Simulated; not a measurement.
# Calculations on HfS3

### Relaxation

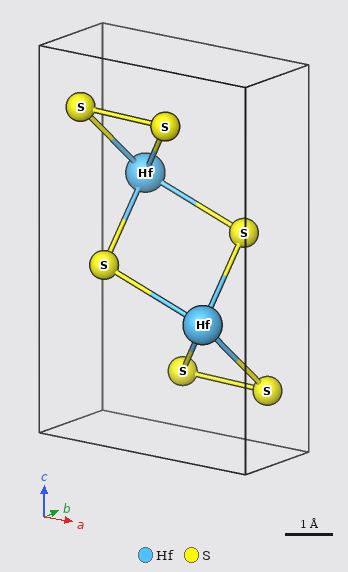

Solid HfS₃ (set up in P2_1/m), before the relaxation. Style: ball-and-stick. Shown: the cell of the calculation, slightly off an axis.

Case: relaxed at 12 GPa.

Theory: DFT r2SCAN, scalar-relativistic, plane waves, PAW.

Input
```yaml
crystal:
  lattice:
    - [4.8965253786, 0.0, 0.0196621455]
    - [0.0, 3.4720293508, 0.0]
    - [-1.1148819499, 0.0, 8.4173144387]
  atoms:
    - { symbol: Hf, position: [0.2846469209, 0.75, 0.6588851179] }
    - { symbol: Hf, position: [0.7153530791, 0.25, 0.3411148821] }
    - { symbol: S, position: [0.8767345603, 0.75, 0.1596785325] }
    - { symbol: S, position: [0.1232654397, 0.25, 0.8403214675] }
    - { symbol: S, position: [0.2374169602, 0.25, 0.4447147033] }
    - { symbol: S, position: [0.7625830398, 0.75, 0.5552852967] }
    - { symbol: S, position: [0.5344083894, 0.25, 0.8340917514] }
    - { symbol: S, position: [0.4655916106, 0.75, 0.1659082486] }
basis:
  ecutwfc: 500
kpoints:
  mp_grid: { grid: [6, 8, 4] }
hamiltonian:
  xc: r2scan
scf:
  occupations: { method: gaussian, width: 0.02 }
output:
  forces: true
  stress: true
  eigenvalues: true
relax:
  adjacent_minimum: "off"
  f_tol: 0.008
  max_steps: 50
  cell: { stress_tol: 0.08, p_target: 12.0 }
```

Run as
```bash
dft run input.yaml --threads 2 --pin off --max-ram 5120MiB --backend cpu --events-out ev --progress --plain --runs-dir out
```

Question: What does the optimiser find from here?

Answer: The largest moves relative to the cell, 0.12 Å, are those of S3 and S4. S3 goes along −c. By element the largest moves are S 0.12 Å, Hf 0.05 Å. Cell: a 4.897 → 4.879 Å (−0.4 %), b 3.472 → 3.496 Å (+0.7 %), c 8.491 → 8.360 Å (−1.5 %), β 97.3° → 97.2°. Volume −1.2 %. Near-neighbour distances that change, for instance: S3–S8 2.021 → 2.075 Å, Hf1–S5 2.503 → 2.544 Å, Hf1–S4 2.514 → 2.552 Å, Hf1–S7 2.502 → 2.526 Å. The space group stays P2_1/m (No. 11). Over 6 accepted moves (7 points after the start) the energy falls by 6.3 meV per atom. With the target pressure of 12 GPa, the enthalpy E + pV changes by −22.5 meV per atom. Largest force component: 1.1 eV/Å at the start, 0.0068 eV/Å at the end. Pressure: 15.50 GPa at the start and 12.01 GPa at the end. The SCF was repeated once at an unchanged geometry on a basis and grid sized afresh for the cell, which shifted the energy by less than 0.05 meV per atom at most.

After the run, drawn alike:

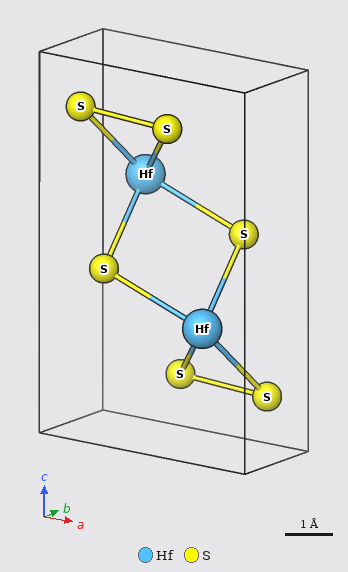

Limits of the set-up: layers or molecules are held without a dispersion correction, so any spacing between them is unreliable.

### Relaxation

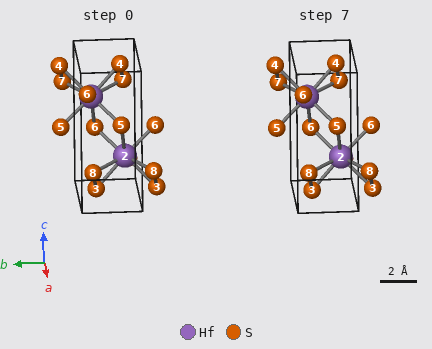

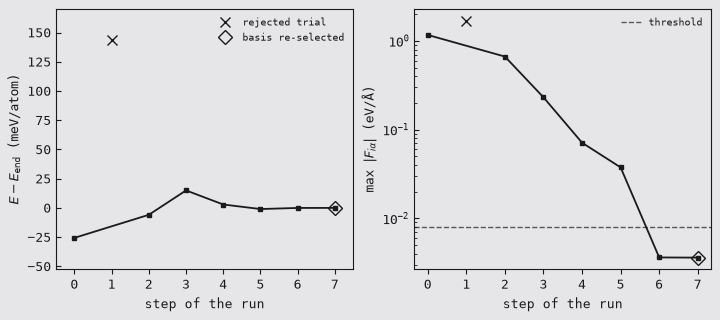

First and last geometry of a relaxation of solid HfS3 (set up in P2_1/m), with the history of the run. A ball-and-stick model of the cell of the calculation, seen from a free direction.

Case: relaxed at 25 GPa.

All numbers below come from DFT r2SCAN, scalar-relativistic, plane waves, PAW. Settings: plane-wave cutoff 500 eV; k-point mesh 6 × 8 × 4; occupations gaussian; smearing width 0.02 eV; target pressure 25 GPa; no spin polarisation; cell and atoms relaxed; force threshold 0.008 eV/Å; at most 50 steps.

What do the curves and the structures tell?

It converged. The largest moves relative to the cell, 0.085 Å, are those of S atoms. Largest moves by element: S 0.085 Å, Hf 0.038 Å. The drawn cell changes as follows: a 4.751 → 4.712 Å (−0.8 %), b unchanged at 3.404 Å, c 8.140 → 8.062 Å (−1.0 %), β 97.2° → 97.5°; the volume changes by −1.8 %. Near-neighbour distances that change, for instance: S–S 2.020 → 2.088 Å, Hf–S 2.484 → 2.508 Å, Hf–S 2.519 → 2.503 Å, Hf–S 2.459 → 2.474 Å. The space group stays P2_1/m (No. 11). The energy rises by 25.6 meV per atom in 5 accepted moves (7 points after the start). With the target pressure of 25 GPa, the enthalpy E + pV changes by −20.1 meV per atom. Largest force component: 1.2 eV/Å at the start, 0.0036 eV/Å at the end. Pressure: 26.64 GPa at the start and 25.01 GPa at the end. The line search rejected the trial step at point 1 of the run, counted from 0. The SCF was repeated once at an unchanged geometry on a basis and grid sized afresh for the cell, which shifted the energy by less than 0.05 meV per atom at most.

```json
{"step": "0", "E − E(0), meV/atom": "0.00", "largest force component, eV/Å": "1.1676", "pressure, GPa": "26.64", "volume, Å³/atom": "16.322", "note": ""}
{"step": "1", "E − E(0), meV/atom": "168.99", "largest force component, eV/Å": "1.6945", "pressure, GPa": "29.37", "volume, Å³/atom": "15.456", "note": "rejected"}
{"step": "2", "E − E(0), meV/atom": "19.73", "largest force component, eV/Å": "0.6663", "pressure, GPa": "26.02", "volume, Å³/atom": "16.096", "note": ""}
{"step": "3", "E − E(0), meV/atom": "40.60", "largest force component, eV/Å": "0.2314", "pressure, GPa": "25.63", "volume, Å³/atom": "15.951", "note": ""}
{"step": "4", "E − E(0), meV/atom": "28.55", "largest force component, eV/Å": "0.0713", "pressure, GPa": "25.18", "volume, Å³/atom": "16.011", "note": ""}
{"step": "5", "E − E(0), meV/atom": "24.67", "largest force component, eV/Å": "0.0376", "pressure, GPa": "24.93", "volume, Å³/atom": "16.035", "note": ""}
{"step": "6", "E − E(0), meV/atom": "25.60", "largest force component, eV/Å": "0.0036", "pressure, GPa": "25.01", "volume, Å³/atom": "16.029", "note": ""}
{"step": "7", "E − E(0), meV/atom": "25.64", "largest force component, eV/Å": "0.0036", "pressure, GPa": "25.01", "volume, Å³/atom": "16.029", "note": "same geometry, new basis"}
```

### A change

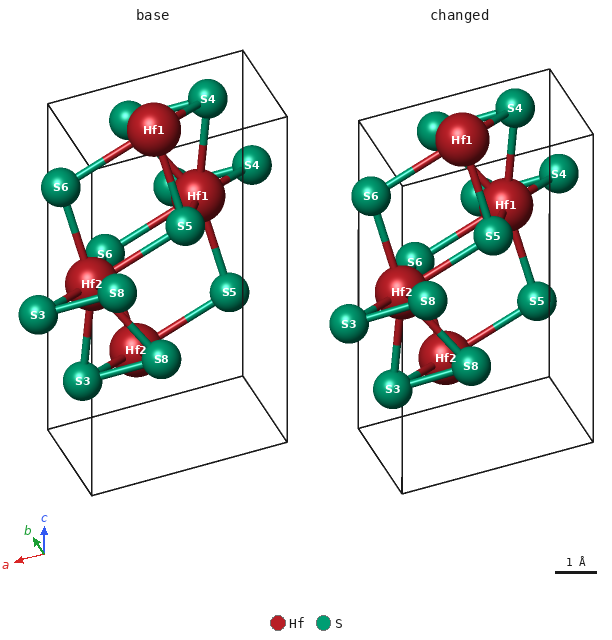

Left: a crystal of HfS$_{3}$ (set up in P2_1/m). Right: the same structure after one change, at the same scale. Style: ball-and-stick. Shown: the cell of the calculation, repeated 1 × 2 × 1 with one cell outlined, from a free direction.

Level of theory: DFT r2SCAN, scalar-relativistic, plane waves, PAW. Set-up: plane-wave cutoff 500 eV; k-point mesh 6 × 8 × 4; occupations gaussian; smearing width 0.02 eV; no spin polarisation.

The crystal is put under a hydrostatic pressure of 4 GPa. Cell and atoms are relaxed at that pressure.

> How do the computed properties respond?

The volume changes by −8.6 %, with a 5.143 → 5.029 Å (−2.2 %), b 3.609 → 3.566 Å (−1.2 %), c 9.226 → 8.720 Å (−5.5 %), β 97.4° → 97.3°. The largest moves relative to the cell, 0.17 Å, are those of S atoms. By element the largest moves are S 0.17 Å, Hf 0.07 Å. Among the bonded contacts that change: Hf–S 2.727 → 2.666 to 2.673 Å, Hf–S 2.598 → 2.569 to 2.582 Å, Hf–S 2.586 → 2.571 Å. The space group stays P2_1/m (No. 11). It costs 18.9 meV per atom. The pressure goes from 0.0 to 4.0 GPa.

Limits of the set-up: layers or molecules are held without a dispersion correction, so any spacing between them is unreliable.

Run times: 4 of the runs behind this (inputs of 8 atoms) needed 2.8 to 3.7 min of wall time each, on 2 threads of Arm Neoverse V2 or virtual AMD Turin (Zen 5). For example: r2SCAN cell relaxation, 2.8 min. The hosts were shared with other jobs. The program was a development build.
